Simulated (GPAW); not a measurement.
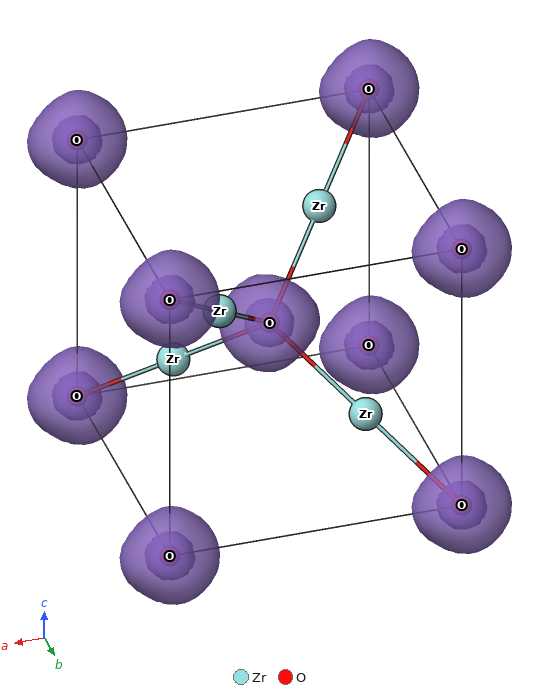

Zr₂O. Isosurface of the ELF at 0.75 (purple), seen at an oblique angle. Core shells and regions of very low density are left out. Sticks mark near contacts.

Space group Pn-3m; a cell that goes back to a database of computed crystals (as listed there, or changed since), not necessarily the ambient phase; computed pressure about −7 GPa in this cell.

Level of theory: GPAW 26.7.0, Kohn-Sham DFT of a periodic cell, PBEsol, PAW data sets made by gpaw-setup for the functional.

In a PAW calculation such maps are meaningful between the atoms, not at the nuclei.

**Identify the bonds, lone pairs and shells in this picture.**

The surface consists of two regions wrapped around O (the valence shell of each), counted in one cell of 6 atoms. Any copies at cell faces, edges or corners count once. Profiles from the grid: Zr–O (2.11 Å): the ELF peaks at about 0.85 in the valence shell of O, 0.6 Å from its nucleus, and drops to about 0.25 between the two atoms: no shared electron pair shows on this line.

Timing: the PBEsol single point behind this (6 atoms in its input) needed 96 s of wall time on one thread of Arm Neoverse V2. The host was shared with other jobs.
